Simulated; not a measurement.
A series of calculations on SiO2

Part 1: Relaxation

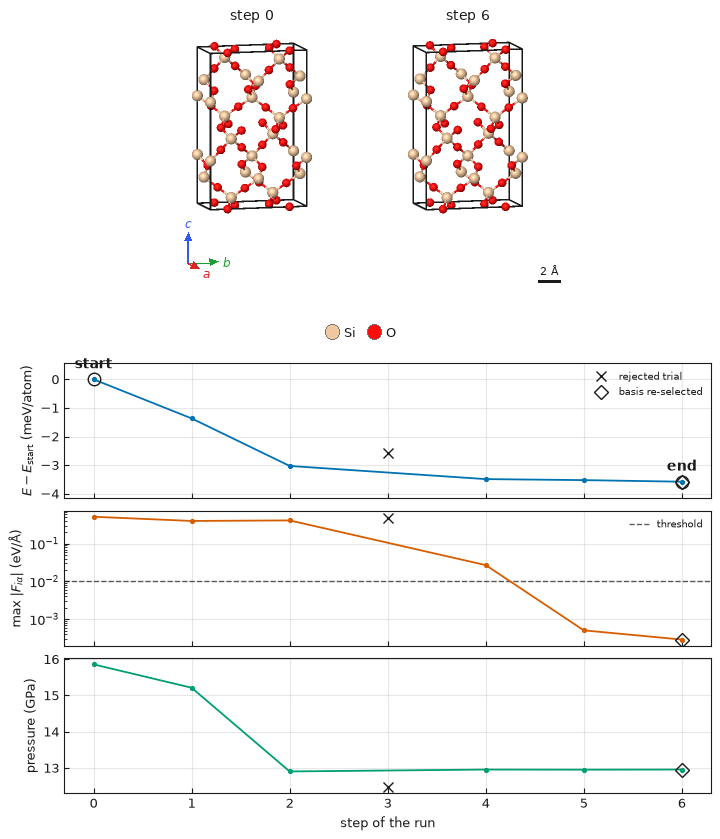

First and last geometry of a relaxation of crystalline SiO2 (set up in Fddd), with the history of the run. Style: ball-and-stick. Shown: the conventional cell (4 times the calculation's cell), slightly off an axis. Lengths and directions refer to the drawn axes.

Case: volume × 0.91, shape and atoms relaxed.

All numbers below come from DFT LDA, scalar-relativistic, plane waves, PAW.

Input
```yaml
crystal:
  lattice:
    - [0.0, 4.5320426757, 7.1710459427]
    - [2.267265598, 0.0, 7.1710459427]
    - [2.267265598, 4.5320426757, 0.0]
  atoms:
    - { symbol: Si, position: [0.5620400196, 0.5620400196, 0.9379599804] }
    - { symbol: Si, position: [0.3120400196, 0.3120400196, 0.6879599804] }
    - { symbol: Si, position: [0.6879599804, 0.6879599804, 0.3120400196] }
    - { symbol: Si, position: [0.9379599804, 0.9379599804, 0.5620400196] }
    - { symbol: O, position: [0.625, 0.125, 0.625] }
    - { symbol: O, position: [0.625, 0.625, 0.125] }
    - { symbol: O, position: [0.625, 0.625, 0.625] }
    - { symbol: O, position: [0.125, 0.625, 0.625] }
    - { symbol: O, position: [0.1777053767, 0.8222946233, 0.1777053767] }
    - { symbol: O, position: [0.8222946233, 0.1777053767, 0.8222946233] }
    - { symbol: O, position: [0.4277053767, 0.0722946233, 0.4277053767] }
    - { symbol: O, position: [0.0722946233, 0.4277053767, 0.0722946233] }
basis:
  ecutwfc: 420
kpoints:
  mp_grid: { grid: [6, 6, 6] }
hamiltonian:
  xc: lda
scf:
  occupations: { method: gaussian, width: 0.02 }
output:
  forces: true
  stress: true
  eigenvalues: true
relax:
  adjacent_minimum: "off"
  f_tol: 0.01
  max_steps: 30
  cell: { stress_tol: 0.1, fix: [volume] }
```

Run as
```bash
dft run input.yaml --threads 2 --pin off --max-ram 5120MiB --backend cpu --events-out ev --progress --plain --runs-dir out
```

Question: What do the curves and the structures tell?

Answer: It converged. The largest moves relative to the cell, 0.039 Å, are those of O9, O10, O11 and O12. O10 goes along +b. By element the largest moves are O 0.039 Å, Si 0.009 Å. The drawn cell changes at constant volume: a 4.535 → 4.522 Å (−0.3 %), b 9.064 → 9.033 Å (−0.3 %), c 14.342 → 14.430 Å (+0.6 %). Some distances before and after: Si1–O10 1.583 → 1.594 Å, Si1–O6 1.556 → 1.561 Å. Among the angles between lasting bonds that change: Si2–O11–Si3 131.1° → 128.6°. The space group stays Fddd (No. 70). After 4 accepted moves (6 points after the start) the energy has fallen by 3.6 meV per atom. Largest force component: 0.52 eV/Å at the start, 0.00029 eV/Å at the end. Pressure: 15.86 GPa at the start and 12.96 GPa at the end. The line search rejected the trial step at point 3 of the run, counted from 0. The SCF was repeated once at an unchanged geometry on a basis and grid sized afresh for the cell, which shifted the energy by 0.1 meV per atom at most. The run took 66 s on 2 threads of Arm Neoverse V2, with other jobs on the host, peak memory 0.55 GiB.

Part 2: Relaxation

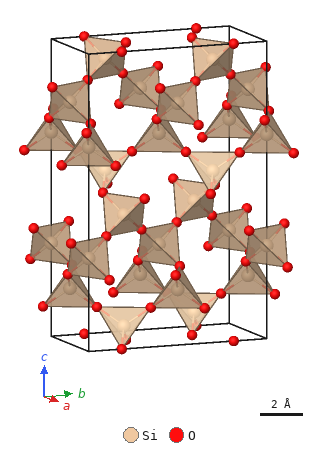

Solid SiO2 (set up in Fddd), before the relaxation. The picture is a polyhedral view of the conventional cell (4 times the calculation's cell), seen slightly off an axis. Lengths and directions refer to the drawn axes.

Case: volume × 0.97, shape and atoms relaxed.

All numbers below come from an electronic-structure code, DFT LDA, scalar-relativistic, plane waves, PAW.

Input file:
```yaml
crystal:
  lattice:
    - [0.0, 4.6512626745, 7.2676991194]
    - [2.3234933301, 0.0, 7.2676991194]
    - [2.3234933301, 4.6512626745, 0.0]
  atoms:
    - { symbol: Si, position: [0.5630813687, 0.5630813687, 0.9369186313] }
    - { symbol: Si, position: [0.3130813687, 0.3130813687, 0.6869186313] }
    - { symbol: Si, position: [0.6869186313, 0.6869186313, 0.3130813687] }
    - { symbol: Si, position: [0.9369186313, 0.9369186313, 0.5630813687] }
    - { symbol: O, position: [0.625, 0.125, 0.625] }
    - { symbol: O, position: [0.625, 0.625, 0.125] }
    - { symbol: O, position: [0.625, 0.625, 0.625] }
    - { symbol: O, position: [0.125, 0.625, 0.625] }
    - { symbol: O, position: [0.1856430184, 0.8143569816, 0.1856430184] }
    - { symbol: O, position: [0.8143569816, 0.1856430184, 0.8143569816] }
    - { symbol: O, position: [0.4356430184, 0.0643569816, 0.4356430184] }
    - { symbol: O, position: [0.0643569816, 0.4356430184, 0.0643569816] }
basis:
  ecutwfc: 420
kpoints:
  mp_grid: { grid: [6, 6, 6] }
hamiltonian:
  xc: lda
scf:
  occupations: { method: gaussian, width: 0.02 }
output:
  forces: true
  stress: true
  eigenvalues: true
relax:
  adjacent_minimum: "off"
  f_tol: 0.01
  max_steps: 30
  cell: { stress_tol: 0.1, fix: [volume] }
```

Run as
```bash
dft run input.yaml --threads 2 --pin off --max-ram 5120MiB --backend cpu --events-out ev --progress --plain --runs-dir out
```

### Predict the outcome.

The largest moves relative to the cell, 0.036 Å, are those of O9, O10, O11 and O12. O11 goes along −b. By element the largest moves are O 0.036 Å, Si 0.007 Å. The drawn cell changes at constant volume: a 4.647 → 4.641 Å (−0.1 %), b 9.303 → 9.284 Å (−0.2 %), c 14.535 → 14.583 Å (+0.3 %). Near-neighbour distances that change, for instance: Si1–O10 1.596 → 1.606 Å. Bond angles that change, for instance: Si2–O11–Si3 136.0° → 133.6°. The space group stays Fddd (No. 70). Over 4 accepted moves (6 points after the start) the energy falls by 31.1 meV per cell of the calculation. The largest force component goes from 0.43 to 0.0012 eV/Å. Pressure: 6.04 GPa at the start and 3.90 GPa at the end. The line search rejected the trial step at point 3 of the run, counted from 0. The SCF was repeated once at an unchanged geometry on a basis and grid sized afresh for the cell, which shifted the energy by 0.1 meV per cell of the calculation at most.

History of the run:

| step | E − E(0), meV/atom | largest force component, eV/Å | pressure, GPa | note |
| --- | --- | --- | --- | --- |
| 0 | 0.00 | 0.4268 | 6.04 |  |
| 1 | -1.01 | 0.3307 | 5.55 |  |
| 2 | -2.39 | 0.2205 | 3.96 |  |
| 3 | -2.15 | 0.3317 | 3.71 | rejected |
| 4 | -2.56 | 0.0155 | 3.91 |  |
| 5 | -2.59 | 0.0012 | 3.90 |  |
| 6 | -2.60 | 0.0012 | 3.90 | same geometry, new basis |

Part 3: A change

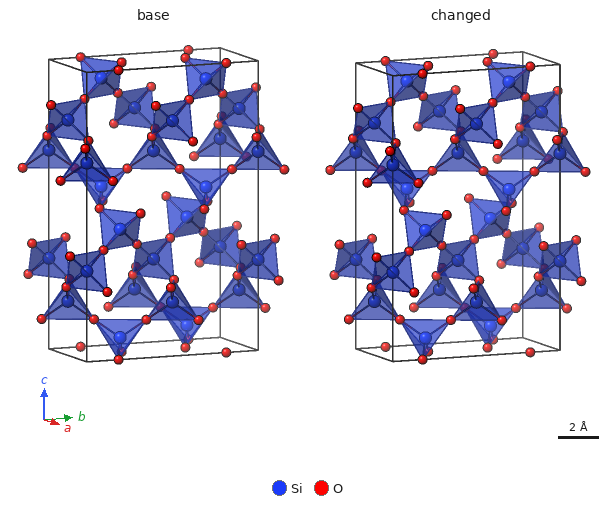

Left: solid SiO$_{2}$ (set up in Fddd). Right: the same structure after one change, at the same scale. The picture is a polyhedral view of the conventional cell (4 times the calculation's cell), seen slightly off an axis. Lengths and directions refer to the drawn axes.

Level of theory: DFT LDA, scalar-relativistic, plane waves, PAW. (plane-wave cutoff 420 eV; k-point mesh 6 × 6 × 6; occupations gaussian; smearing width 0.02 eV; no spin polarisation)

What distinguishes the right structure from the left one?

The volume is changed by −6.0 %. The cell's shape and the atoms are relaxed at that volume.

What does the change do?

It costs 20.0 meV per atom. The pressure goes from 0.0 to 8.2 GPa. The volume changes by −6.0 %, with a 4.694 → 4.584 Å (−2.4 %), b 9.397 → 9.163 Å (−2.5 %), c 14.684 → 14.498 Å (−1.3 %). The largest moves relative to the cell, 0.073 Å, are those of O atoms. By element the largest moves are O 0.073 Å, Si 0.015 Å. Near-neighbour distances before and after: O–Si 1.597 → 1.573 Å, O–Si 1.613 → 1.600 Å. The space group stays Fddd (No. 70).
